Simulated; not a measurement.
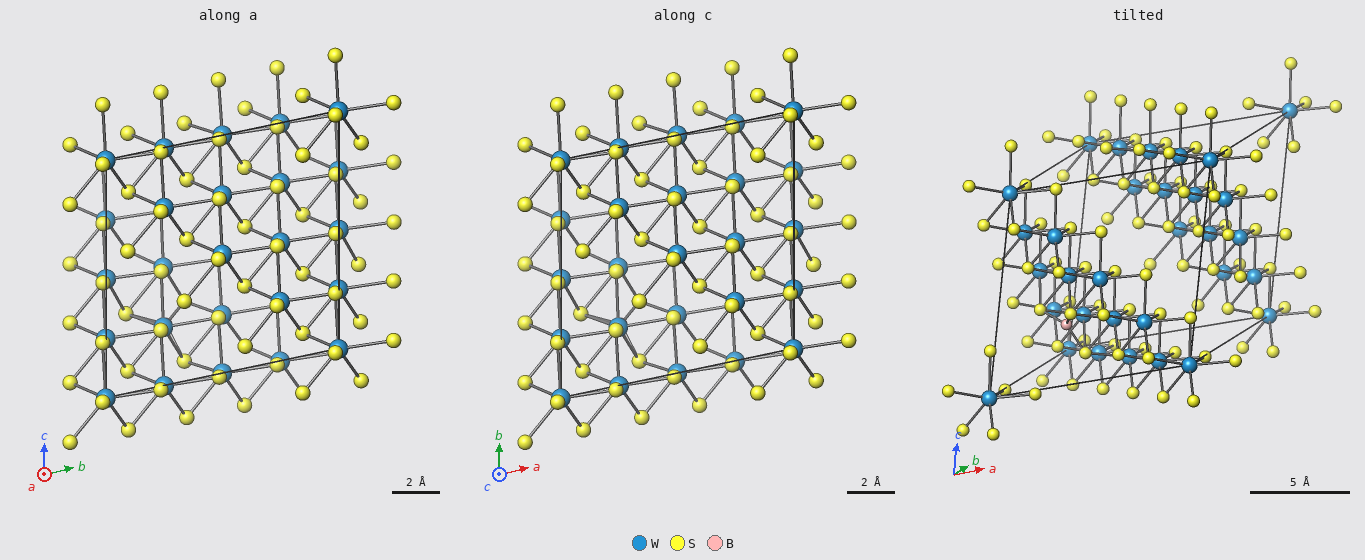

Shown here is a ball-and-stick view of the crystal, taken along the a axis, along the c axis and slightly off an axis. Atoms at the boundary of the simulation cell (the box) are drawn once for each face, edge or corner they touch. Some atoms of the next cells are drawn as well. Cell: a = 10.491 Å, b = 10.491 Å, c = 10.491 Å, α = 74.85°, β = 74.85°, γ = 74.85°.

Formula: BW$_{16}$S$_{32}$. Space group: R3m (No. 160). Lattice: rhombohedral (trigonal R). The cell comprises 1 formula unit: 1 B, 16 W, 32 S. Around each B lie three S in a trigonal planar arrangement at about 1.9 Å. Some metal-metal contacts may not be counted. The contacts within bonding distance build BW16S32 layers parallel to (111).

Provenance: a structure listed in the Materials Project, repeated into a supercell with a point defect put in. The atoms were relaxed in a fixed cell with the program, DFT PBE, scalar-relativistic, plane waves, PAW.

Time and hardware: the PBE relaxation behind this (49 atoms in its input) took 2.2 min of wall time on 4 threads of AMD EPYC 9R45 (Zen 5), with a peak memory of 3.8 GiB. The host was shared, so the time is rough. The program was a development build.
